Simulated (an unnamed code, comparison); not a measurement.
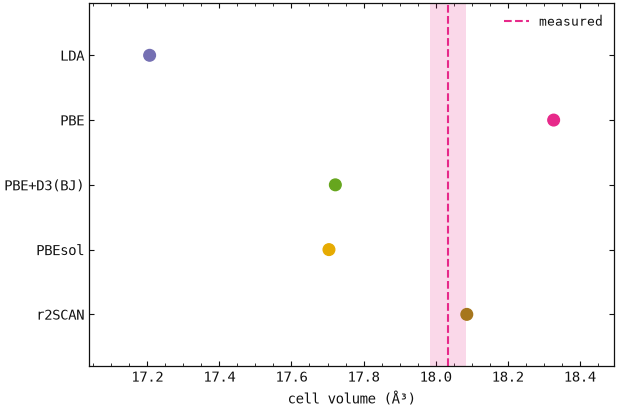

Calculation (unnamed code): density functional and related methods for the ideal system with static nuclei, beside a published experiment.

```
                setting  value
measurement temperature  300 K
```

Caption: Volume per formula unit by several levels of theory beside the measured value for Ta (bcc), space group Im-3m (No. 229). The band shows the stated uncertainty of the measurement.

The measurement: single-crystal XRD; small single-crystal grain from 99.9 % pure powder.

Settings: LDA: 420 eV, k mesh 18×18×18, own relaxed cell; PBE: 420 eV, k mesh 20×20×20, own relaxed cell; PBE+D3(BJ): 420 eV, k mesh 18×18×18, own relaxed cell; PBEsol: 420 eV, k mesh 20×20×20, own relaxed cell; r2SCAN: 500 eV, k mesh 20×20×20, own relaxed cell.

The measured value is 18.033 ± 0.05 Å³. Nearest: r2SCAN. From nearest to farthest: r2SCAN 18.09 (+0.3 %); PBE 18.33 (+1.6 %); PBE+D3(BJ) 17.72 (−1.7 %); PBEsol 17.70 (−1.8 %); LDA 17.21 (−4.6 %) (values in Å³). The measurement lies within the span of the levels: LDA falls short and PBE overshoots, the usual pattern of over- and underbinding.

Keep in mind: about the measurement and the calculation: same quantity, as the formula unit is one Ta atom; measured at 300 K against static nuclei; runs made as convergence tests (coarser mesh, lower cutoff, thinner slab) are left out here.

Notes kept with the whole set of runs made for this paper; some concern runs or levels that aren't shown here:
- Warning in the output of PBE, cutoff lowered to 240 eV probe on 8×8×8, PBE, cutoff lowered to 240 eV relax on 18×18×18, PBE, cutoff lowered to 240 eV tightm on 20×20×20, PBE, cutoff lowered to 240 eV eos on 20×20×20, PBE, cutoff lowered to 240 eV elastic on 20×20×20: Warning: basis.ecutwfc = 240 eV is below the records' recommended 420 eV, and the density's cutoff is lower with it unless basis.ecutrho_ratio is high enough to keep the records' density cutoff: compare with a run at a higher cutoff
- Cells, moduli and phonons were computed without spin-orbit coupling.
- The crystal is metallic or has a gap under 0.25 eV in these runs, so it is treated with smearing and without the long-range dipole term; phonons and elastic constants depend on mesh and smearing, which were not converged separately.
- The levels marked 'coarse k mesh' or 'cutoff lowered' are unconverged on purpose, to show what the saving costs.
- The runs used are flagged as follows: the cutoff lies below the one recommended for the datasets (PBE, cutoff lowered to 240 eV probe on 8×8×8, PBE, cutoff lowered to 240 eV relax on 18×18×18, PBE, cutoff lowered to 240 eV tightm on 20×20×20, PBE, cutoff lowered to 240 eV eos on 20×20×20).
- The levels differ in their occupations: smearing of 0.15 eV for PBE, coarse k mesh, PBE, cutoff lowered to 240 eV, PBE, PBEsol, r2SCAN; smearing of 0.1 eV for LDA, PBE+D3(BJ), PBE, r2SCAN.

Time and hardware: 18 of the runs behind this (unnamed code) needed 0.33 to 90 s of wall time each (median 11 s), on one thread of various AMD EPYC, Arm Neoverse and Intel Xeon processors (where recorded). Among them: PBE single point (2 runs), 0.33 to 0.45 s each; PBEsol cell relaxation (2 runs), 6.5 to 6.7 s each; PBE+D3(BJ) cell relaxation, 13 s; LDA cell relaxation, 13 s; PBE elastic-constant run (3 runs), 6.2 to 68 s each; r2SCAN elastic-constant run, 90 s. Launch command: `dft run input.yaml --threads 1 --pin off --max-ram 2560MiB --backend cpu --events-out ev --progress --plain --runs-dir out`. Each time covers all that its run computed. Some hosts were shared, and the unnamed code was a development build.
